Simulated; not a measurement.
System: LiC6.

Space group P6/mmm; the calculation finds a residual pressure of about 4 GPa at this fixed cell. The cell comes from a database of computed structures, not from a measurement.

```
Li C
1.0
     4.30693    0.00000    0.00000
    -2.15347    3.72991    0.00000
     0.00000    0.00000    3.64950
Li C
1 6
Direct
  0.00000 0.00000 0.00000
  0.00000 0.33361 0.50000
  0.66639 0.66639 0.50000
  0.33361 0.00000 0.50000
  0.00000 0.66639 0.50000
  0.33361 0.33361 0.50000
  0.66639 0.00000 0.50000
```

Computed with DFT PBE, scalar-relativistic, plane waves, PAW.

Question: What makes up the frontier states of this crystal?

Answer: The calculation finds no gap at the Fermi level.
The states at the Fermi level: C 2p (over 95 %) by Löwdin projection on a minimal orbital set; in space C over 95 % and Li little.

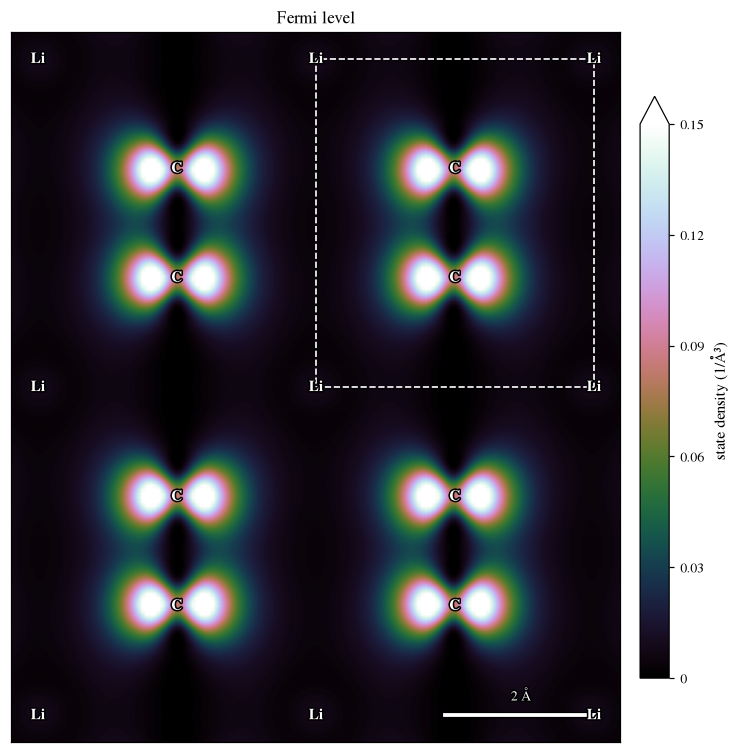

Computed densities of these states (window −0.25 to +0.25 eV about the Fermi level) on the (11̄0) plane of the conventional cell.

Core electrons are frozen (PAW), so the fields are smoothed inside the atomic spheres.

Cost of the run: 5 s on 2 threads of Arm Neoverse N1, with other jobs on the host, peak memory 0.35 GiB.
